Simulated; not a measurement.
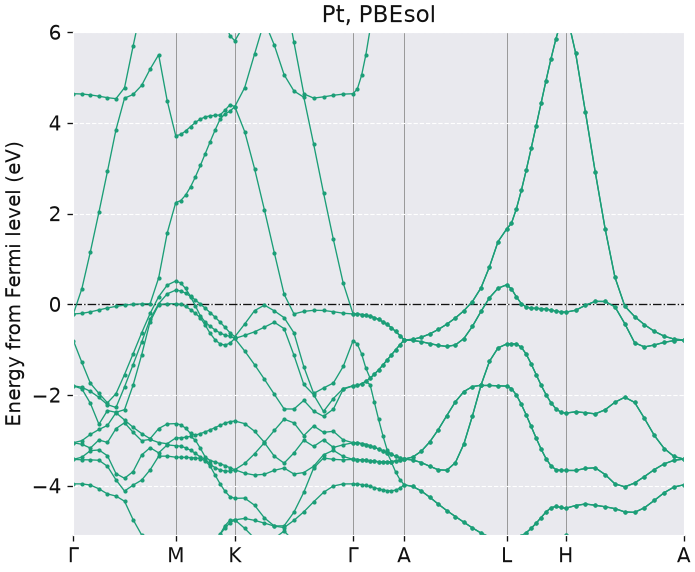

Band structure of hcp Pt, space group P6_3/mmc, 2 atoms in the cell (a = 2.761 Å, c = 4.792 Å (hexagonal axes)). PBEsol, all-electron LAPW, inner shells corrected to Dirac's equation, no spin polarisation, no spin-orbit coupling, 11×11×6 k mesh, Fermi-Dirac smearing of 0.05 eV. Energies are counted from the Fermi level. The path runs straight from each named point to the next.

A metal: bands cross the Fermi level along this path. At Γ the nearest levels lie 0.21 eV below and 4.64 eV above the Fermi level.

Spin-orbit coupling is left out, which matters for Pt. The cell is at −11 GPa in this functional. This isn't the form of Pt at room conditions, which is fcc. Bands are joined in order of energy, so crossings between the computed points show as kinks or gaps.

The PBEsol band structure behind this (2 atoms in its input) needed 43 s of wall time on one thread of AMD EPYC 7R43 (Zen 3), with a peak memory of 0.48 GiB. The host was shared with other jobs. The program was a development build.
